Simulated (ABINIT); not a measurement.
**Geometry relaxation of In₂Au (part 2 of 2)**

The same run, continued: In₂Au (Fm-3m, 3 atoms in the cell); Kohn-Sham DFT of a periodic cell, LDA, PseudoDojo NC SR LDA v0.4.1 standard, no spin polarisation (ABINIT 10.8.3); cutoff 952.4 eV, 5×5×5 k-mesh, fermi-dirac of 0.05 eV. The structure derives from an entry of the Crystallography Open Database.

Geometry of the input (Å; fractional positions):
```
0.0000  3.2510  3.2510
3.2510  0.0000  3.2510
3.2510  3.2510  0.0000
Au 0.0000  0.0000  0.0000
In 0.7500  0.7500  0.7500
In 0.2500  0.2500  0.2500
```

Output, continued:
```
 Cartesian coordinates (xcart) [bohr]
  6.84070746402670E-31  8.71902765566318E-48 -5.70058955335558E-31
  9.20502111922923E+00  9.20502111922923E+00  9.20502111922923E+00
  3.06834037307641E+00  3.06834037307641E+00  3.06834037307641E+00
 Reduced coordinates (xred)
 -1.02183065537869E-31  9.28936959435174E-33  1.02183065537869E-31
  7.50000000000000E-01  7.50000000000000E-01  7.50000000000000E-01
  2.50000000000000E-01  2.50000000000000E-01  2.50000000000000E-01
 Cartesian forces (fcart) [Ha/bohr]; max,rms= 9.71255E-31 4.91474E-31 (free atoms)
 -3.99928565437082E-31 -5.71326522052974E-32  3.99928565437082E-31
  6.28459174258272E-31  2.85663261026487E-31 -9.71255087490056E-31
 -2.28530608821190E-31 -2.28530608821190E-31  5.71326522052974E-31
 Gradient of E wrt nuclear positions in reduced coordinates (gred)
 -2.10362908058937E-30  1.54329265835197E-46  2.80483877411915E-30
  4.20725816117873E-30  2.10362908058936E-30 -5.60967754823831E-30
 -2.10362908058937E-30 -2.10362908058936E-30  2.80483877411915E-30
 Scale of Primitive Cell (acell) [bohr]
  8.67857713916316E+00  8.67857713916316E+00  8.67857713916316E+00
 Real space primitive translations (rprimd) [bohr]
  0.00000000000000E+00  6.13668074615282E+00  6.13668074615282E+00
  6.13668074615282E+00  0.00000000000000E+00  6.13668074615282E+00
  6.13668074615282E+00  6.13668074615282E+00  0.00000000000000E+00
 Unitary Cell Volume (ucvol) [Bohr^3]=  4.62200686555552E+02
 Angles (23,13,12)= [degrees]
  6.00000000000000E+01  6.00000000000000E+01  6.00000000000000E+01
 Lengths [Bohr]
  8.67857713916317E+00  8.67857713916317E+00  8.67857713916317E+00
 Stress tensor in cartesian coordinates (strten) [Ha/bohr^3]
  2.86188739256205E-05  0.00000000000000E+00  0.00000000000000E+00
  0.00000000000000E+00  2.86188739256343E-05  0.00000000000000E+00
  0.00000000000000E+00  0.00000000000000E+00  2.86188739256205E-05
 Total energy (etotal) [Ha]= -2.80081967151047E+02

 Difference of energy with previous step (new-old):
           Absolute (Ha)=-5.06276E-05
           Relative     =-1.80760E-07

--- Iteration: ( 3/50) Internal Cycle: (1/1)
--------------------------------------------------------------------------------

---SELF-CONSISTENT-FIELD CONVERGENCE--------------------------------------------

--- !BeginCycle
iteration_state: {dtset: 1, itime: 3, icycle: 1, }
solver: {iscf: 7, nstep: 80, nline: 4, wfoptalg: 0, }
tolerances: {tolvrs: 1.00E-12, }
...

     iter   Etot(hartree)      deltaE(h)  residm     vres2
 ETOT  1  -280.06707235668    -2.801E+02 1.751E-03 1.324E+02
 ETOT  2  -280.06422195372     2.850E-03 5.889E-05 1.140E+02
 ETOT  3  -280.08157913413    -1.736E-02 2.653E-04 4.356E+00
 ETOT  4  -280.08202859070    -4.495E-04 7.272E-06 1.687E-01
 ETOT  5  -280.08204028175    -1.169E-05 4.245E-06 9.698E-03
 ETOT  6  -280.08204184008    -1.558E-06 7.414E-07 4.932E-05
 ETOT  7  -280.08204184644    -6.364E-09 1.611E-07 3.390E-06
 ETOT  8  -280.08204184687    -4.254E-10 2.386E-07 2.104E-09
 ETOT  9  -280.08204184686     5.059E-12 5.713E-08 3.385E-11
 ETOT 10  -280.08204184686     4.263E-12 9.186E-08 6.060E-13

 At SCF step   10       vres2   =  6.06E-13 < tolvrs=  1.00E-12 =>converged.

 Cartesian components of stress tensor (hartree/bohr^3)
  sigma(1 1)=  3.87370509E-07  sigma(3 2)=  0.00000000E+00
  sigma(2 2)=  3.87370509E-07  sigma(3 1)=  0.00000000E+00
  sigma(3 3)=  3.87370509E-07  sigma(2 1)=  0.00000000E+00

--- !ResultsGS
iteration_state: {dtset: 1, itime: 3, icycle: 1, }
comment   : Summary of ground state results
lattice_vectors:
- [  0.0000000,   6.1137286,   6.1137286, ]
- [  6.1137286,   0.0000000,   6.1137286, ]
- [  6.1137286,   6.1137286,   0.0000000, ]
lattice_lengths: [   8.64612,    8.64612,    8.64612, ]
lattice_angles: [ 60.000,  60.000,  60.000, ] # degrees, (23, 13, 12)
lattice_volume:   4.5703395E+02
convergence: {deltae:  4.263E-12, res2:  6.060E-13, residm:  9.186E-08, diffor: null, }
etotal    :  -2.80082042E+02
entropy   :   0.00000000E+00
fermie    :   3.01085582E-01
cartesian_stress_tensor: # hartree/bohr^3
- [  3.87370509E-07,   0.00000000E+00,   0.00000000E+00, ]
- [  0.00000000E+00,   3.87370509E-07,   0.00000000E+00, ]
- [  0.00000000E+00,   0.00000000E+00,   3.87370509E-07, ]
pressure_GPa:  -1.1397E-02
xred      :
- [  1.6144E-31,   2.9568E-32,  -2.0199E-31, Au]
- [  7.5000E-01,   7.5000E-01,   7.5000E-01, In]
- [  2.5000E-01,   2.5000E-01,   2.5000E-01, In]
cartesian_forces: # hartree/bohr
- [ -2.86735697E-30,   2.17919129E-30,  -1.03224851E-30, ]
- [ -2.17919129E-30,   1.14694279E-31,  -3.44082836E-31, ]
- [  5.04654826E-30,  -2.29388557E-30,   1.37633134E-30, ]
force_length_stats: {min:   2.20916782E-30, max:   5.71172901E-30, mean:   3.88912718E-30, }
...

 Integrated electronic density in atomic spheres:
 ------------------------------------------------
 Atom  Sphere_radius  Integrated_density
    1        2.00000         15.57806137
    2        2.00000          9.90016527
    3        2.00000          9.90016527

---OUTPUT-----------------------------------------------------------------------

 Cartesian coordinates (xcart) [bohr]
 -1.05417188071610E-30 -2.47954871072881E-31  1.16775725018178E-30
  9.17059292710857E+00  9.17059292710858E+00  9.17059292710858E+00
  3.05686430903619E+00  3.05686430903619E+00  3.05686430903619E+00
 Reduced coordinates (xred)
  1.61437837949648E-31  2.95679006318531E-32 -2.01994900024651E-31
  7.50000000000000E-01  7.50000000000000E-01  7.50000000000000E-01
  2.50000000000000E-01  2.50000000000000E-01  2.50000000000000E-01
 Cartesian forces (fcart) [Ha/bohr]; max,rms= 5.04655E-30 2.39306E-30 (free atoms)
 -2.86735696550624E-30  2.17919129378474E-30 -1.03224850758225E-30
 -2.17919129378475E-30  1.14694278620250E-31 -3.44082835860749E-31
  5.04654825929099E-30 -2.29388557240499E-30  1.37633134344300E-30
 Gradient of E wrt nuclear positions in reduced coordinates (gred)
 -7.01209693529788E-30  2.38411295800128E-29  4.20725816117873E-30
  1.40241938705958E-30  1.54266132576553E-29  1.26217744835362E-29
  5.60967754823831E-30 -3.92677428376681E-29 -1.68290326447149E-29
 Scale of Primitive Cell (acell) [bohr]
  8.64611792834650E+00  8.64611792834648E+00  8.64611792834648E+00
 Real space primitive translations (rprimd) [bohr]
  0.00000000000000E+00  6.11372861807239E+00  6.11372861807239E+00
  6.11372861807238E+00  0.00000000000000E+00  6.11372861807238E+00
  6.11372861807238E+00  6.11372861807238E+00  0.00000000000000E+00
 Unitary Cell Volume (ucvol) [Bohr^3]=  4.57033954629165E+02
 Angles (23,13,12)= [degrees]
  6.00000000000000E+01  6.00000000000000E+01  6.00000000000000E+01
 Lengths [Bohr]
  8.64611792834649E+00  8.64611792834648E+00  8.64611792834648E+00
 Stress tensor in cartesian coordinates (strten) [Ha/bohr^3]
  3.87370509370710E-07  0.00000000000000E+00  0.00000000000000E+00
  0.00000000000000E+00  3.87370509346424E-07  0.00000000000000E+00
  0.00000000000000E+00  0.00000000000000E+00  3.87370509342955E-07
 Total energy (etotal) [Ha]= -2.80082041846859E+02

 Difference of energy with previous step (new-old):
           Absolute (Ha)=-7.46958E-05
           Relative     =-2.66693E-07

--- Iteration: ( 4/50) Internal Cycle: (1/1)
--------------------------------------------------------------------------------

---SELF-CONSISTENT-FIELD CONVERGENCE--------------------------------------------

--- !BeginCycle
iteration_state: {dtset: 1, itime: 4, icycle: 1, }
solver: {iscf: 7, nstep: 80, nline: 4, wfoptalg: 0, }
tolerances: {tolvrs: 1.00E-12, }
...

     iter   Etot(hartree)      deltaE(h)  residm     vres2
 ETOT  1  -280.08203880607    -2.801E+02 4.785E-08 2.635E-02
 ETOT  2  -280.08203846169     3.444E-07 2.320E-08 2.220E-02
 ETOT  3  -280.08204181039    -3.349E-06 5.183E-08 5.047E-04
 ETOT  4  -280.08204185843    -4.804E-08 5.711E-09 2.851E-05
 ETOT  5  -280.08204186048    -2.059E-09 2.291E-09 8.523E-07
 ETOT  6  -280.08204186059    -1.082E-10 2.668E-09 1.020E-08
 ETOT  7  -280.08204186059     2.842E-12 1.107E-09 8.710E-11
 ETOT  8  -280.08204186061    -1.677E-11 1.335E-09 9.048E-13

 At SCF step    8       vres2   =  9.05E-13 < tolvrs=  1.00E-12 =>converged.

 Cartesian components of stress tensor (hartree/bohr^3)
  sigma(1 1)=  1.06251238E-08  sigma(3 2)=  0.00000000E+00
  sigma(2 2)=  1.06251238E-08  sigma(3 1)=  0.00000000E+00
  sigma(3 3)=  1.06251238E-08  sigma(2 1)=  0.00000000E+00

--- !ResultsGS
iteration_state: {dtset: 1, itime: 4, icycle: 1, }
comment   : Summary of ground state results
lattice_vectors:
- [  0.0000000,   6.1134173,   6.1134173, ]
- [  6.1134173,   0.0000000,   6.1134173, ]
- [  6.1134173,   6.1134173,   0.0000000, ]
lattice_lengths: [   8.64568,    8.64568,    8.64568, ]
lattice_angles: [ 60.000,  60.000,  60.000, ] # degrees, (23, 13, 12)
lattice_volume:   4.5696413E+02
convergence: {deltae: -1.677E-11, res2:  9.048E-13, residm:  1.335E-09, diffor: null, }
etotal    :  -2.80082042E+02
entropy   :   0.00000000E+00
fermie    :   3.01157361E-01
cartesian_stress_tensor: # hartree/bohr^3
- [  1.06251238E-08,   0.00000000E+00,   0.00000000E+00, ]
- [  0.00000000E+00,   1.06251238E-08,   0.00000000E+00, ]
- [  0.00000000E+00,   0.00000000E+00,   1.06251238E-08, ]
pressure_GPa:  -3.1260E-04
xred      :
- [  4.9373E-31,  -4.6924E-31,  -1.7693E-31, Au]
- [  7.5000E-01,   7.5000E-01,   7.5000E-01, In]
- [  2.5000E-01,   2.5000E-01,   2.5000E-01, In]
cartesian_forces: # hartree/bohr
- [ -3.15425330E-31,   2.58075270E-31,  -3.72775390E-31, ]
- [  1.14700120E-31,   0.00000000E+00,  -1.14700120E-31, ]
- [  2.00725210E-31,  -2.58075270E-31,   4.87475511E-31, ]
force_length_stats: {min:   1.62210465E-31, max:   5.86963226E-31, mean:   4.33831259E-31, }
...

 Integrated electronic density in atomic spheres:
 ------------------------------------------------
 Atom  Sphere_radius  Integrated_density
    1        2.00000         15.57759808
    2        2.00000          9.89988149
    3        2.00000          9.89988149

---OUTPUT-----------------------------------------------------------------------

 Cartesian coordinates (xcart) [bohr]
 -3.95027950400112E-30  1.93675179398028E-30  1.49766269816102E-31
  9.17012588284957E+00  9.17012588284957E+00  9.17012588284957E+00
  3.05670862761652E+00  3.05670862761652E+00  3.05670862761652E+00
 Reduced coordinates (xred)
  4.93733481272691E-31 -4.69235518257341E-31 -1.76930012259933E-31
  7.50000000000000E-01  7.50000000000000E-01  7.50000000000000E-01
  2.50000000000000E-01  2.50000000000000E-01  2.50000000000000E-01
 Cartesian forces (fcart) [Ha/bohr]; max,rms= 4.87476E-31 2.74043E-31 (free atoms)
 -3.15425330334893E-31  2.58075270274003E-31 -3.72775390395782E-31
  1.14700120121779E-31  0.00000000000000E+00 -1.14700120121779E-31
  2.00725210213114E-31 -2.58075270274003E-31  4.87475510517561E-31
 Gradient of E wrt nuclear positions in reduced coordinates (gred)
  7.01209693529788E-31  4.20725816117873E-30  3.50604846764894E-31
  7.01209693529788E-31 -2.45775675007722E-46 -7.01209693529788E-31
 -1.40241938705958E-30 -4.20725816117873E-30  3.50604846764894E-31
 Scale of Primitive Cell (acell) [bohr]
  8.64567759479628E+00  8.64567759479628E+00  8.64567759479628E+00
 Real space primitive translations (rprimd) [bohr]
  0.00000000000000E+00  6.11341725523305E+00  6.11341725523305E+00
  6.11341725523305E+00  0.00000000000000E+00  6.11341725523305E+00
  6.11341725523305E+00  6.11341725523305E+00  0.00000000000000E+00
 Unitary Cell Volume (ucvol) [Bohr^3]=  4.56964130066363E+02
 Angles (23,13,12)= [degrees]
  6.00000000000000E+01  6.00000000000000E+01  6.00000000000000E+01
 Lengths [Bohr]
  8.64567759479628E+00  8.64567759479628E+00  8.64567759479628E+00
 Stress tensor in cartesian coordinates (strten) [Ha/bohr^3]
  1.06251238259081E-08  0.00000000000000E+00  0.00000000000000E+00
  0.00000000000000E+00  1.06251238154997E-08  0.00000000000000E+00
  0.00000000000000E+00  0.00000000000000E+00  1.06251238189692E-08
 Total energy (etotal) [Ha]= -2.80082041860607E+02

 Difference of energy with previous step (new-old):
           Absolute (Ha)=-1.37479E-08
           Relative     =-4.90851E-11

 At Broyd/MD step   4, gradients are converged :
  max grad (force/stress) = 1.0625E-06 < tolmxf= 2.0000E-05 ha/bohr (free atoms)

================================================================================

 ----iterations are completed or convergence reached----

 Mean square residual over all n,k,spin=   62.646E-13; max=  13.347E-10
 reduced coordinates (array xred) for    3 atoms
       0.000000000000     -0.000000000000     -0.000000000000
       0.750000000000      0.750000000000      0.750000000000
       0.250000000000      0.250000000000      0.250000000000
 rms dE/dt=  3.2324E-30; max dE/dt=  0.0000E+00; dE/dt below (all hartree)
    1       0.000000000000      0.000000000000      0.000000000000
    2       0.000000000000     -0.000000000000     -0.000000000000
    3      -0.000000000000     -0.000000000000      0.000000000000

 cartesian coordinates (angstrom) at end:
    1     -0.00000000000000     0.00000000000000     0.00000000000000
    2      4.85262163502367     4.85262163502367     4.85262163502367
    3      1.61754054500789     1.61754054500789     1.61754054500789

 cartesian forces (hartree/bohr) at end:
    1     -0.00000000000000     0.00000000000000    -0.00000000000000
    2      0.00000000000000     0.00000000000000    -0.00000000000000
    3      0.00000000000000    -0.00000000000000     0.00000000000000
 frms,max,avg= 2.7404289E-31 4.8747551E-31   0.000E+00  0.000E+00  0.000E+00 h/b

 cartesian forces (eV/Angstrom) at end:
    1     -0.00000000000000     0.00000000000000    -0.00000000000000
    2      0.00000000000000     0.00000000000000    -0.00000000000000
    3      0.00000000000000    -0.00000000000000     0.00000000000000
 frms,max,avg= 1.4091852E-29 2.5066999E-29   0.000E+00  0.000E+00  0.000E+00 e/A
 length scales=  8.645677594796  8.645677594796  8.645677594796 bohr
              =  4.575095552877  4.575095552877  4.575095552877 angstroms
 Fermi (or HOMO) energy (hartree) =   0.30116   Average Vxc (hartree)=  -0.42795
 Eigenvalues (hartree) for nkpt=  10  k points:
 kpt#   1, nband= 27, wtk=  0.00800, kpt=  0.0000  0.0000  0.0000 (reduced coord)
  -3.62189   -1.82916   -1.82916   -1.82916   -0.24611   -0.24611   -0.24022   -0.24022
  -0.24022   -0.22946   -0.22946   -0.22946   -0.22159   -0.22159   -0.07360    0.09085
   0.09085    0.09085    0.12407    0.12407    0.30840    0.41622    0.41622    0.41622
   0.44025    0.44025    0.44025
      occupation numbers for kpt#   1
   2.00000    2.00000    2.00000    2.00000    2.00000    2.00000    2.00000    2.00000
   2.00000    2.00000    2.00000    2.00000    2.00000    2.00000    2.00000    2.00000
   2.00000    2.00000    2.00000    2.00000    0.03818    0.00000    0.00000    0.00000
   0.00000    0.00000    0.00000
 prteigrs : prtvol=0 or 1, do not print more k-points.

--- !EnergyTerms
iteration_state     : {dtset: 1, itime: 4, icycle: 1, }
comment             : Components of total free energy in Hartree
kinetic             :  1.25796394989575E+02
hartree             :  6.60871956199231E+01
xc                  : -6.46337855362087E+01
Ewald energy        : -1.78519674881298E+02
psp_core            :  8.14779264707438E+00
local_psp           : -2.09713130080658E+02
non_local_psp       : -2.72462431001896E+01
internal            : -2.80081450341782E+02
'-kT*entropy'       : -5.91518824940996E-04
total_energy        : -2.80082041860607E+02
total_energy_eV     : -7.62142062163200E+03
band_energy         : -2.08020941459415E+01
...

 Cartesian components of stress tensor (hartree/bohr^3)
  sigma(1 1)=  1.06251238E-08  sigma(3 2)=  0.00000000E+00
  sigma(2 2)=  1.06251238E-08  sigma(3 1)=  0.00000000E+00
  sigma(3 3)=  1.06251238E-08  sigma(2 1)=  0.00000000E+00

-Cartesian components of stress tensor (GPa)         [Pressure= -3.1260E-04 GPa]
- sigma(1 1)=  3.12601935E-04  sigma(3 2)=  0.00000000E+00
- sigma(2 2)=  3.12601935E-04  sigma(3 1)=  0.00000000E+00
- sigma(3 3)=  3.12601935E-04  sigma(2 1)=  0.00000000E+00

== END DATASET(S) ==============================================================
================================================================================

 -outvars: echo values of variables after computation  --------
            acell      8.6456775948E+00  8.6456775948E+00  8.6456775948E+00 Bohr
           etotal     -2.8008204186E+02
            fcart     -3.1542533033E-31  2.5807527027E-31 -3.7277539040E-31
                       1.1470012012E-31  0.0000000000E+00 -1.1470012012E-31
                       2.0072521021E-31 -2.5807527027E-31  4.8747551052E-31
            rprim      0.0000000000E+00  7.0710678119E-01  7.0710678119E-01
                       7.0710678119E-01  0.0000000000E+00  7.0710678119E-01
                       7.0710678119E-01  7.0710678119E-01  0.0000000000E+00
           strten      1.0625123826E-08  1.0625123815E-08  1.0625123819E-08
                       0.0000000000E+00  0.0000000000E+00  0.0000000000E+00
           xangst     -2.0903978888E-30  1.0248849119E-30  7.9252896895E-32
                       4.8526216350E+00  4.8526216350E+00  4.8526216350E+00
                       1.6175405450E+00  1.6175405450E+00  1.6175405450E+00
             xred      4.9373348127E-31 -4.6923551826E-31 -1.7693001226E-31
                       7.5000000000E-01  7.5000000000E-01  7.5000000000E-01
                       2.5000000000E-01  2.5000000000E-01  2.5000000000E-01
 Calculation completed.
```

Trajectory as extended XYZ (Å, eV, eV/Å), 4 frames, from step=0 to step=3:
```
3
Lattice="0.0000 3.2510 3.2510 3.2510 0.0000 3.2510 3.2510 3.2510 0.0000" Properties=species:S:1:pos:R:3:forces:R:3 step=0 energy=-7621.41721
Au    0.0000    0.0000    0.0000    0.0000   0.0000   0.0000
In    4.8765    4.8765    4.8765    0.0000   0.0000   0.0000
In    1.6255    1.6255    1.6255    0.0000   0.0000   0.0000
3
Lattice="0.0000 3.2474 3.2474 3.2474 0.0000 3.2474 3.2474 3.2474 0.0000" Properties=species:S:1:pos:R:3:forces:R:3 step=1 energy=-7621.41859
Au    0.0000    0.0000    0.0000    0.0000   0.0000   0.0000
In    4.8711    4.8711    4.8711    0.0000   0.0000   0.0000
In    1.6237    1.6237    1.6237    0.0000   0.0000   0.0000
3
Lattice="0.0000 3.2352 3.2352 3.2352 0.0000 3.2352 3.2352 3.2352 0.0000" Properties=species:S:1:pos:R:3:forces:R:3 step=2 energy=-7621.42062
Au    0.0000    0.0000    0.0000    0.0000   0.0000   0.0000
In    4.8529    4.8529    4.8529    0.0000   0.0000   0.0000
In    1.6176    1.6176    1.6176    0.0000   0.0000   0.0000
3
Lattice="0.0000 3.2351 3.2351 3.2351 0.0000 3.2351 3.2351 3.2351 0.0000" Properties=species:S:1:pos:R:3:forces:R:3 step=3 energy=-7621.42062
Au    0.0000    0.0000    0.0000    0.0000   0.0000   0.0000
In    4.8526    4.8526    4.8526    0.0000   0.0000   0.0000
In    1.6175    1.6175    1.6175    0.0000   0.0000   0.0000
```

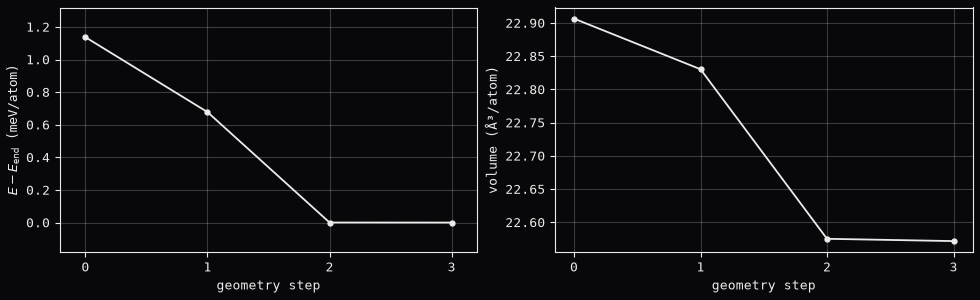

Fig. 1: Progress of the relaxation, step by step (steps are counted from 0). The energy falls by 1.1 meV per atom in 3 geometry steps. All forces vanish by symmetry, so only the cell relaxes. The atoms keep their places relative to the cell (all moves are under 0.005 Å). Cell: a = b = c 6.502 → 6.470 Å (−0.5 %). Volume −1.5 %. Among the contacts that change: Au1–In2 2.815 → 2.802 Å. The space group stays Fm-3m (No. 225). (Atoms are counted from 1 in the order of the input.)

Results in brief:

```json
{"quantity": "outcome", "value": "converged"}
{"quantity": "space group (tolerance 0.01 Å)", "value": "Fm-3m (225)"}
{"quantity": "electrons treated", "value": "45"}
{"quantity": "free energy", "value": "−7621.4206 eV"}
{"quantity": "Fermi energy", "value": "8.195 eV"}
{"quantity": "gap on the k-point mesh", "value": "none (metallic)"}
{"quantity": "pressure", "value": "0.00 GPa"}
{"quantity": "final volume", "value": "67.72 Å³"}
{"quantity": "largest force (length of the vector) at the end", "value": "under 0.001 eV/Å"}
{"quantity": "final cell", "value": "a = 4.575 Å, b = 4.575 Å, c = 4.575 Å, α = 60.00°, β = 60.00°, γ = 60.00°"}
{"quantity": "hardware", "value": "4 threads of Arm Neoverse N1, 24 GiB of memory available, shared host"}
{"quantity": "wall time", "value": "2.1 min (CPU time 8.4 min)"}
{"quantity": "peak memory", "value": "0.36 GiB"}
```

Remarks:

Spin–orbit coupling is left out, which matters for Au.
